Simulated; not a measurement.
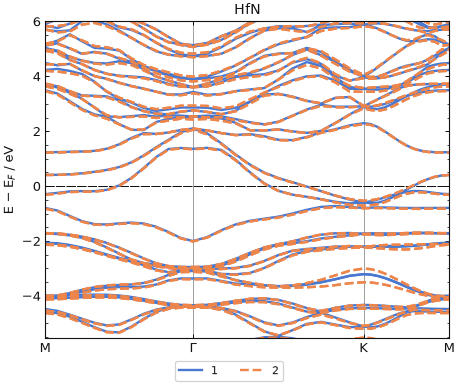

Band structures of a (001) slab cut from Hf3N2 (R-3m), of composition HfN (not the bulk's), ended by N planes, 8 atoms in the cell, by two methods on the same cell. Each is counted from its own Fermi level.

> Which curve is which? The methods: PBE, PBE+SOC.

1 is PBE; 2 is PBE+SOC. PBE gives a metal and PBE+SOC gives a metal. Spin-orbit coupling splits levels that are degenerate without it.

Settings. PBE: DFT PBE, scalar-relativistic, plane waves, PAW, no spin polarisation, 12×12×1 k mesh, 420 eV cutoff. PBE+SOC: DFT PBE, spin-orbit coupling, plane waves, PAW, 12×12×1 k mesh, 420 eV cutoff.

Timing: of two timed runs behind this (inputs of 8 atoms), the shorter took 72 s of wall time and the longer 10 min, on 2 threads of Arm Neoverse V2. The hosts were shared, so the times are rough. The program was a development build.
